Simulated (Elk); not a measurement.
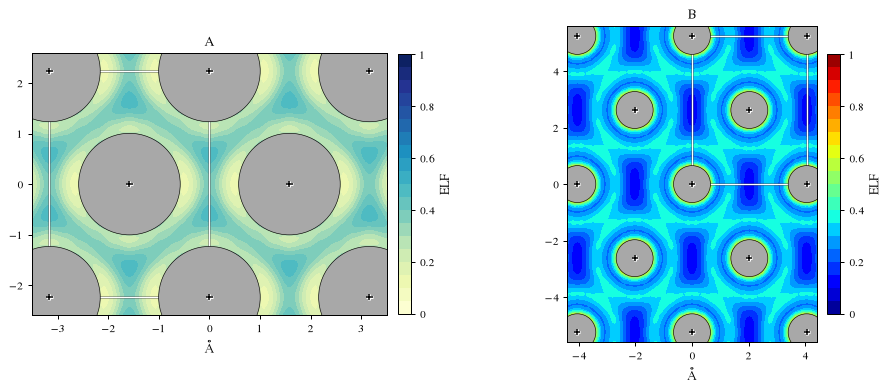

The ELF of 2 systems, each on a plane through atoms (crosses mark nuclei in the plane; grey discs cover the cores).

The calculation used Elk 11.2.3 (patched build), Kohn-Sham DFT of a periodic cell, PBEsol, APW+lo converged.

System 1: W, the (110) plane of the conventional cell. Space group Im-3m.

```
W
1.0
     3.16469    0.00000    0.00000
     0.00000    3.16469    0.00000
     0.00000    0.00000    3.16469
W
2
Direct
  0.00000 0.00000 0.00000
  0.50000 0.50000 0.50000
```

System 2: Sn, the (011) plane of the conventional cell. Space group I4/mmm; a structure from a database of computed crystals, not necessarily the ambient phase.

```cif
data_structure
_symmetry_space_group_name_H-M 'P 1'
_symmetry_Int_Tables_number 1
_cell_length_a 4.0584
_cell_length_b 4.0584
_cell_length_c 3.3215
_cell_angle_alpha 90.000
_cell_angle_beta 90.000
_cell_angle_gamma 90.000
_cell_volume 54.71
loop_
_atom_site_label
_atom_site_type_symbol
_atom_site_fract_x
_atom_site_fract_y
_atom_site_fract_z
_atom_site_occupancy
Sn1 Sn 0.00000 0.00000 0.00000 1
Sn2 Sn 0.50000 0.50000 0.50000 1
```

Match each panel to its system.

Answer. Panel A is system 1, W: the plane holds W. W–W (2.74 Å): the ELF is about 0.35 at the midpoint. Panel B is system 2, Sn: the plane holds Sn. Sn–Sn (3.32 Å): the ELF is about 0.35 at the midpoint; no localised pair shows between them.

Of two timed runs behind this (PBEsol single point), the shorter took 34 s of wall time and the longer 55 s, on 2 threads of Arm Neoverse V1. Launch command: `OMP_NUM_THREADS=2 elk`. The hosts were shared with other jobs, which can slow a run.
